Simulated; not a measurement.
# AlNi3 (interface cell): what the fields show

The calculation's input:

```
crystal:
  lattice:
    - [3.5666788375, 0.0, 0.0]
    - [0.0, 3.5666788375, 0.0]
    - [0.0, 0.0, 14.2667153499]
  atoms:
    - { symbol: Al, position: [0.0, 0.0, 0.0] }
    - { symbol: Ni, position: [0.0, 0.5, 0.125], spin: 0.3 }
    - { symbol: Ni, position: [0.5, 0.0, 0.125], spin: 0.3 }
    - { symbol: Ni, position: [0.5, 0.5, 0.0], spin: 0.3 }
    - { symbol: Al, position: [0.0, 0.0, 0.25] }
    - { symbol: Ni, position: [0.0, 0.5, 0.375], spin: 0.3 }
    - { symbol: Ni, position: [0.5, 0.0, 0.375], spin: 0.3 }
    - { symbol: Ni, position: [0.5, 0.5, 0.25], spin: 0.3 }
    - { symbol: Ni, position: [0.0, 0.0, 0.5], spin: 0.3 }
    - { symbol: Ni, position: [0.0, 0.5, 0.625], spin: 0.3 }
    - { symbol: Al, position: [0.5, 0.0, 0.625] }
    - { symbol: Ni, position: [0.5, 0.5, 0.5], spin: 0.3 }
    - { symbol: Ni, position: [0.0, 0.0, 0.75], spin: 0.3 }
    - { symbol: Ni, position: [0.0, 0.5, 0.875], spin: 0.3 }
    - { symbol: Al, position: [0.5, 0.0, 0.875] }
    - { symbol: Ni, position: [0.5, 0.5, 0.75], spin: 0.3 }
basis:
  ecutwfc: 420
kpoints:
  mp_grid: { grid: [10, 10, 3] }
hamiltonian:
  xc: pbe
scf:
  occupations: { method: gaussian, width: 0.1 }
  lower_state_search: "off"
output:
  forces: true
  stress: true
  eigenvalues: true
  populations: true
  write_density: true
  write_potential: true
  elf: true
  volumetric_format: npy
magnetization:
  spin_polarized: true
relax:
  adjacent_minimum: "off"
  f_tol: 0.02
  max_steps: 45
  cell: { fix: [a, b, alpha, beta, gamma], stress_tol: 0.1 }
```

Launched as:

```sh
dft run input.yaml --threads 4 --pin off --max-ram 12288MiB --backend cpu --events-out ev --progress --plain --runs-dir out
```

The fields are those of the relaxed geometry.

Spin-polarised.

The calculation used DFT PBE, scalar-relativistic, plane waves, PAW.

Core electrons are frozen (PAW), and the valence fields are smoothed inside the atomic spheres.

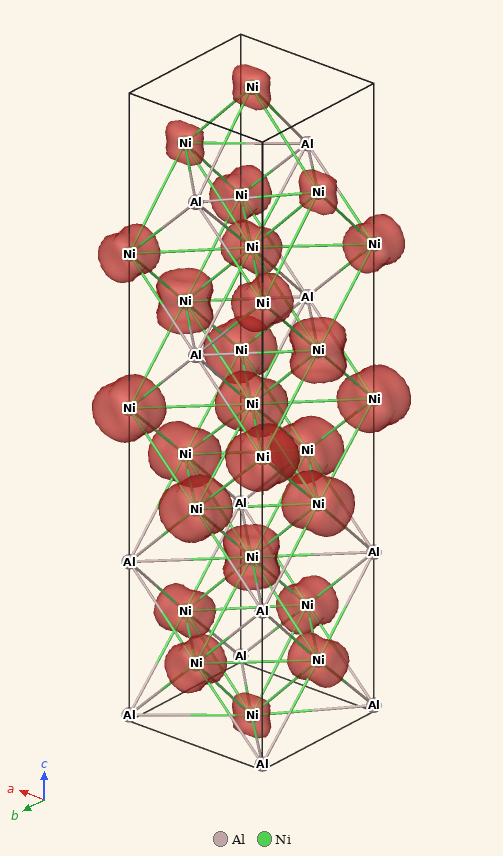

Figure 1. Isosurfaces of the spin density (up minus down) at +0.05 (red) and −0.05 e/Å³ (blue), seen at an oblique angle. Sticks mark near contacts.

Describe the spin distribution.

Answer. The largest spin moments sit on Ni: +0.3 μB (×4) in one cell of 16 atoms: parallel moments (a ferromagnetic arrangement) in this solution. The cell of the calculation (16 atoms) carries 2.3 μB of net spin moment. Only one sign reaches the isovalue.

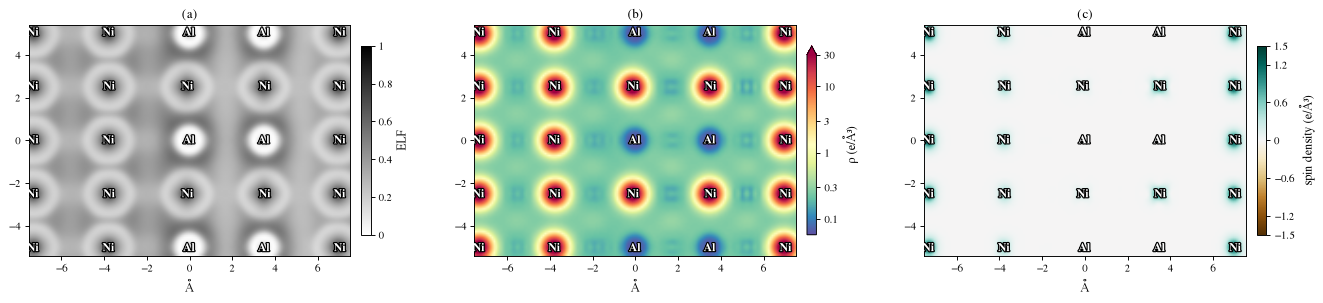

Figure 2. (a) electron localisation function; (b) valence pseudo-density; (c) magnetisation density (up minus down) on the (110) plane of the calculation cell.

What does the map show?

Answer. Atoms in the plane: Al and Ni.
Al–Ni (2.52 Å): ρ at the midpoint is about 0.29 e/Å³; the ELF is about 0.40 at the midpoint.
Ni–Ni (2.52 Å): ρ at the midpoint is about 0.31 e/Å³; the ELF is about 0.25 at the midpoint; no localised pair shows between them.
Between the atoms the lowest density in this plane is 0.15 e/Å³.
The features right at Ni lie inside the PAW spheres, where the map follows smoothed inner orbitals and isn't to be read closely.

Does the calculation give a band gap?

Answer. It is gapless in this calculation (a metal or semimetal).
